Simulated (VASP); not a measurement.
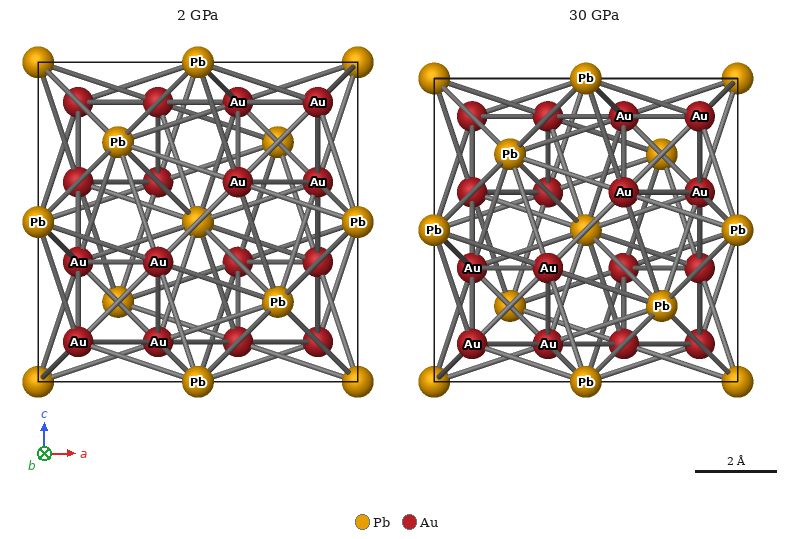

Crystalline PbAu2 (set up in Fd-3m), relaxed (cell and atoms) at several target pressures. The picture shows the first and the last member. The picture is a ball-and-stick view of the conventional cell (4 times the calculation's cell), seen along the b axis. Lengths and directions refer to the drawn axes.

Computed with VASP 6.6.1: PBEsol, VASP PAW PBE potentials, recommended. (plane-wave cutoff 600 eV; k-point mesh 5 × 5 × 5; occupations fermi-dirac; smearing width 0.05 eV; no spin polarisation)

```tsv
pressure (GPa)	volume (Å³/atom)	a (Å)
2	20.594	7.907
5	20.118	7.845
10	19.444	7.756
20	?	?
30	17.616	7.505
```

Fill in the missing row.

Answer. A parabola through three neighbouring rows (5, 10, 30) gives, with Lagrange weights, (−0.8000)(20.118) + (1.5000)(19.444) + (0.3000)(17.616) = 18.356 Å³/atom. The calculation gives 18.403 Å³/atom (a = 7.615 Å). The estimate is 0.047 Å³/atom too low. From the first member to the last: Pb–Pb 3.424 → 3.250 Å, Au–Pb 3.278 → 3.112 Å, Au–Au 2.795 → 2.654 Å.

The whole series:

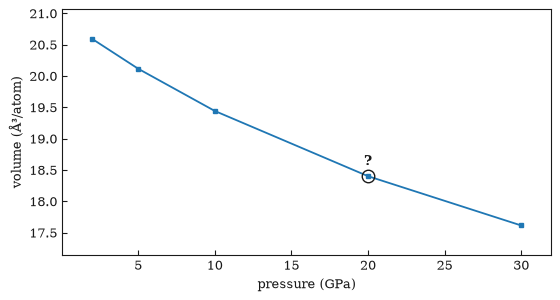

Timing: 5 timed runs behind this (PBEsol cell relaxation; inputs of 6 atoms) took 2.5 to 6 min of wall time each (median 4.2 min), on one MPI rank of Intel Xeon Platinum 8488C (Sapphire Rapids). Launch command: `mpirun -np 1 vasp_std > vasp.out`. The hosts were shared, so the times are rough.
